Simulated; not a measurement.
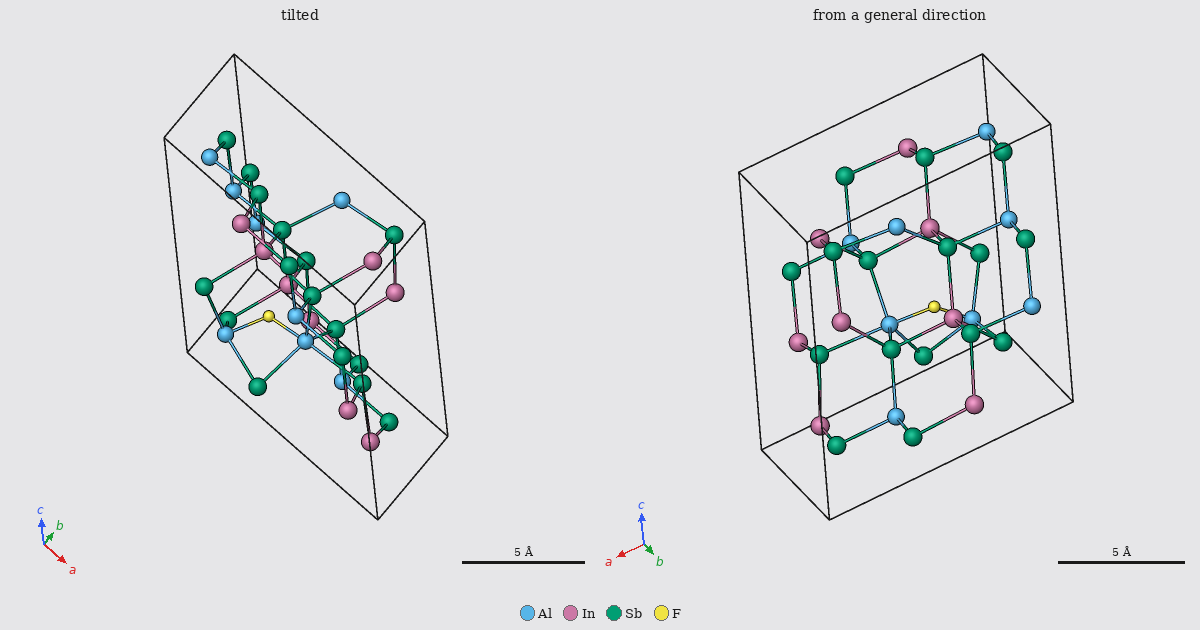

Shown here is a ball-and-stick view of the crystal, taken slightly off an axis and from a general direction. The parallelepiped is the supercell. The host is AlInSb2, in a cell of 32 sites, and the cell is neutral.

Question: Identify the point defect.

Answer: An interstitial fluorine atom. It is bonded to two Al in a bent arrangement at about 1.9 Å.

The numbers come from DFT PBE, scalar-relativistic, plane waves, PAW, using a kinetic-energy cutoff of 420 eV, k-point mesh 2×2×2, Gaussian smearing of 0.02 eV, collinear spins.

Question: Is there a net spin in the supercell?

Answer: No net moment in this solution.

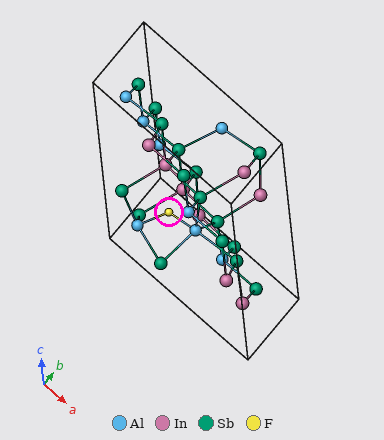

The same cell with a ring at the defect's site.

The atoms were relaxed in the host's cell with DFT PBE, scalar-relativistic, plane waves, PAW.

The PBE relaxation behind this (33 atoms in its input) took 12 min (wall time) on 4 threads of Intel Xeon 6975P-C (Granite Rapids), with a peak memory of 4.8 GiB. The machine was shared, and the program was a development build.
